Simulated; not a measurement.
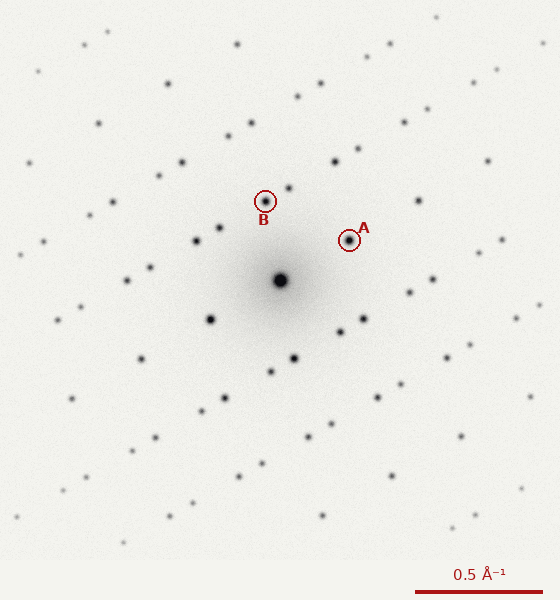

Kinematic zone-axis pattern, calculated for 200 keV electrons with B = 0.8 Å². Two individuals of a reflection twin are superposed (a geometric construction: whether this twin forms is not tested; the second individual is smaller and so fainter). Crystal: NdH₂, space group Fm-3m (No. 225), a = 5.47 Å, zone axis [110]. Structure: the input geometry of an electronic-structure calculation (not necessarily at equilibrium).

In the first individual spot A is -1 1 -1 and spot B is -1 1 1.

### Find the twin plane.

(1-11). The spot positions of the combined pattern are mirror-symmetric about the row through 1 -1 1 (d = 3.158 Å), which both individuals share, while a single individual has only symmetry 2mm without that mirror line. Friedel's law adds the mirror line at right angles, so a twin on (1-1-2) would give the same picture; the more widely spaced plane was used.

### Which other reflections coincide?

Off the common row, 2 -2 -4, 3 -3 -3, 1 -1 -5 and their kin fall on spots of the second individual; about 23 % of the first individual's visible spots are shared.

Time and hardware: the run behind this (6 atoms in its input) took 25 s (wall time) on 2 threads (processor not recorded). The program was a development build.
